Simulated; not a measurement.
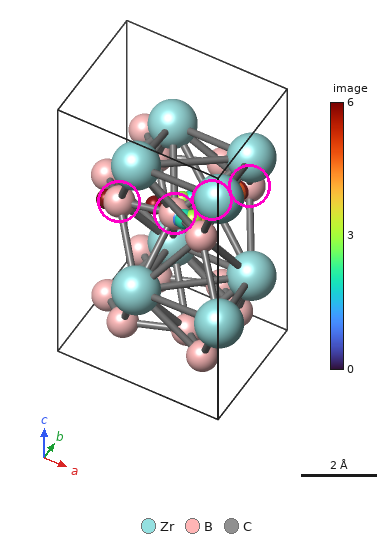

A nudged-elastic-band calculation for a defect cell of composition Zr8B16C (25 atoms in the cell). Images are numbered from 0 (start) to 6 (end). The start is drawn whole; smaller spheres mark the moving atoms (B, C) in the later images, joined by lines and coloured by the number of the image. Style: ball-and-stick. Shown: the simulation cell (origin moved), from a free direction. The atoms that move most are ringed. Bonds to atoms that aren't drawn are left out.

All numbers below come from an electronic-structure code, DFT PBE, scalar-relativistic, plane waves, PAW. Settings: plane-wave cutoff 420 eV; k-point mesh 4 × 4 × 3; Gaussian smearing 0.1 eV; 5 movable images; climbing image.

What moves, how far, and at what cost in energy?

Answer. The C atom travels furthest, 1.59 Å from end to end, along [−1 −1 0], on a path that bends up to 0.17 Å away from the straight line. At the highest image its nearest neighbour (B) is 1.37 Å away, against 1.37 Å at the start, and the surrounding atoms stand up to 0.52 Å off the mean of their end positions. Breaking: B–C (1.37 → 2.51 Å). Forming: B–C (2.51 → 1.37 Å). The two ends have the same energy, and the highest point, image 3, lies 1.09 eV above the start. The band is converged.

Limits of the set-up: the periodic images lie only 6.3 Å apart, so the values are limited by the cell's size.

Time and hardware: the PBE path search behind this (25 atoms in its input) needed 29 min of wall time on 4 threads of Arm Neoverse V2, with a peak memory of 3 GiB. Launch command: `dft run input.yaml --threads 4 --pin off --max-ram 8192MiB --backend cpu --events-out ev --progress --plain --runs-dir out`. The host was shared, and the program was a development build.
